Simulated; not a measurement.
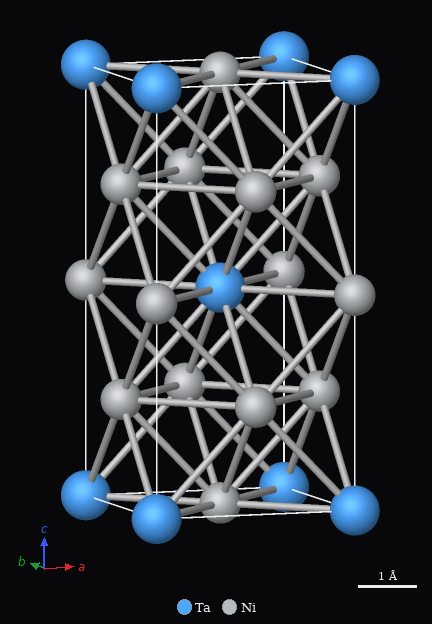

This ball-and-stick model is shown slightly off an axis. The box is the conventional unit cell; atoms on or close to its faces, edges and corners are drawn wherever they repeat. Cell: a = 3.64 Å, b = 3.64 Å, c = 7.50 Å, α = 90.00°, β = 90.00°, γ = 90.00°.

The model was built from a structure listed in the Materials Project. Earlier steps of the study may have refined or changed the cell and positions. A calculation with the program used it as input.

Question: Explain the picture.

Answer: Formula: TaNi3. Space group: I4/mmm (No. 139). Lattice: body-centred tetragonal. The cell has 8 atoms, namely 2 Ta, 6 Ni. Ta is linked to twelve Ni in a cuboctahedral arrangement at about 2.6 Å. Ni is coordinated by eight Ni and four Ta in a cuboctahedral arrangement (about 2.6 Å to Ni, 2.6 Å to Ta). Not all metal-metal contacts are counted. The bonds build a three-dimensional framework.

All computed values are from DFT PBEsol, scalar-relativistic, plane waves, PAW. Settings: plane waves to 420 eV, k-points about 0.14 Å⁻¹ apart, Gaussian smearing of 0.1 eV, no spin polarisation (a spin-restricted run, not always the ground state).

Question: How large a gap does the method give, if there is one?

Answer: A metal: bands cross the Fermi level.

Question: How are the electrons shared out in a Bader analysis?

Answer: Ta +1.21 e; Ni -0.40 e.

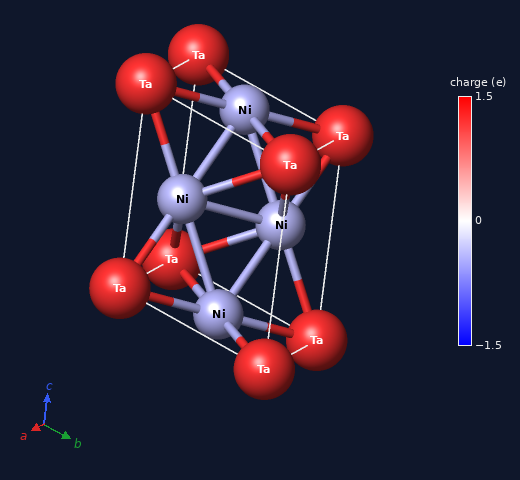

The atoms coloured by those charges. The run's cell of 4 atoms is drawn in a reduced setting, so axes and origin can differ from the first picture.

Question: Do the forces and the stress vanish for this geometry?

Answer: No. All forces vanish to within 0.01 eV/Å. The pressure is -9.0 GPa, so the cell would contract.

Time and hardware: the PBEsol single point behind this (4 atoms in its input) needed 47 s of wall time on 4 threads of Arm Neoverse V1, with a peak memory of 1.3 GiB. Command: `dft run input.yaml --threads 4 --pin off --max-ram 8192MiB --backend cpu --events-out ev --progress --plain --runs-dir out`. The host was shared, and the program was a development build.
